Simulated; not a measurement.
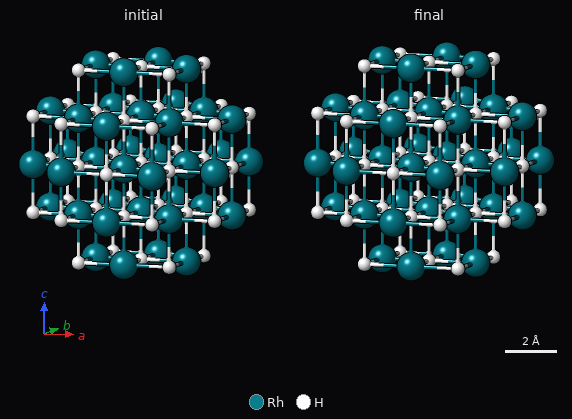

The structure of a crystal of HRh (a generated structure, set up in Fm-3m) (coarse preliminary run) before (left) and after (right) a relaxation, at one scale.

The picture is a ball-and-stick view of the conventional cell (4 times the calculation's cell), seen slightly off an axis. Lengths and directions refer to the drawn axes.

Case: Co → Rh on all its sites, cell and atoms relaxed.

These are results of DFT PBEsol, scalar-relativistic, plane waves, PAW, not measurements. Set-up: plane-wave cutoff 420 eV; k-point mesh 8 × 8 × 8; occupations gaussian; smearing width 0.1 eV; no spin polarisation; cell and atoms relaxed; force threshold 0.05 eV/Å; at most 60 steps.

Question: Describe what moved and what it gained.

Answer: Over 3 accepted moves (4 points after the start) the energy falls by 0.106 eV per cell of the calculation. All forces vanish by symmetry, so only the cell relaxes. Pressure: 27.84 GPa at the start and 0.02 GPa at the end. The SCF was repeated once at an unchanged geometry on a basis and grid sized afresh for the cell, which shifted the energy by 2.2 meV per cell of the calculation at most. No atom moves by more than 0.005 Å relative to the cell. Cell: a = b = c 3.875 → 3.988 Å (+2.9 %). Volume +9.1 %. Some distances before and after: Rh–Rh 2.740 → 2.820 Å, H–Rh 1.937 → 1.994 Å. The space group stays Fm-3m (No. 225). The run took roughly 2.4 core-seconds on a shared host.
